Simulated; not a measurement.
Consider this structure.

```cif
data_structure
_symmetry_space_group_name_H-M 'P 1'
_symmetry_Int_Tables_number 1
_cell_length_a 2.9077
_cell_length_b 2.9077
_cell_length_c 2.8568
_cell_angle_alpha 90.000
_cell_angle_beta 90.000
_cell_angle_gamma 120.000
_cell_volume 20.92
loop_
_atom_site_label
_atom_site_type_symbol
_atom_site_fract_x
_atom_site_fract_y
_atom_site_fract_z
_atom_site_occupancy
Ta1 Ta 0.33333 0.66667 0.50000 1
N1 N 0.00000 0.00000 0.00000 1
```

> Before looking at a picture, describe the arrangement of atoms.

The solid is TaN. Its lattice is primitive hexagonal, its space group P-6m2 (No. 187). Type of structure: tungsten carbide (WC) type. Counting shared atoms by their share gives 1 Ta, 1 N, or 2 atoms. Every Ta atom has eight Ta and six N (2.86 to 2.91 Å to Ta, 2.20 Å to N) as neighbours. About every N there are six Ta in a trigonal prismatic arrangement at 2.20 Å. The bonds build a three-dimensional framework.

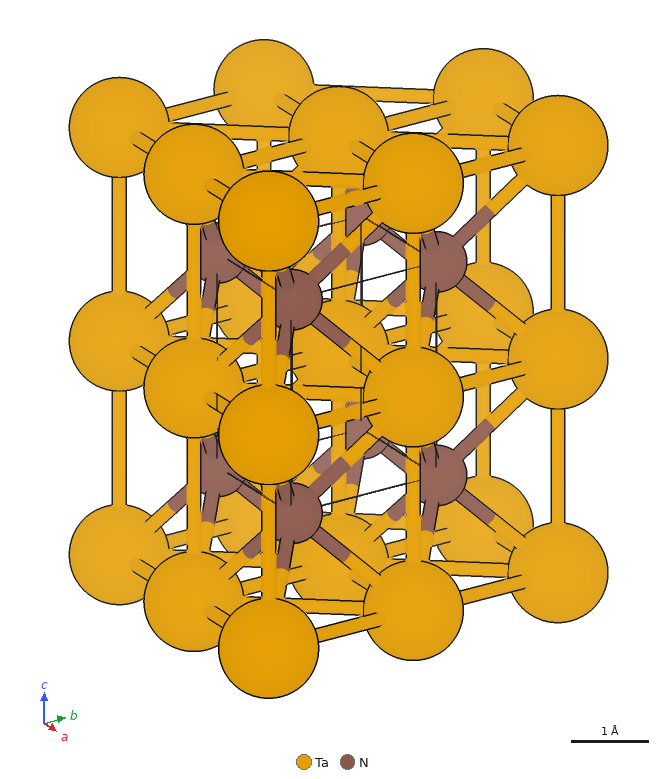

This ball-and-stick model is shown slightly off an axis. The parallelepiped is the conventional unit cell. Bonded atoms from the next cells complete the picture.

Starting structure: a structure as deposited in the Crystallography Open Database. It was relaxed with the program, DFT PBEsol, scalar-relativistic, plane waves, PAW under a constraint or pressure on the cell, so some stress remains.

At this level of theory the cell isn't at rest (compressed, at 6 GPa), so its distances can differ from those at equilibrium, the more so the softer the solid.

The PBEsol cell relaxation behind this (2 atoms in its input) needed 84 s of wall time on one thread of Arm Neoverse V1, with a peak memory of 0.4 GiB. The command was `dft run input.yaml --threads 1 --pin off --max-ram 3072MiB --backend cpu --events-out ev --progress --plain --runs-dir out`. The host was shared, so the time is rough. The program was a development build.
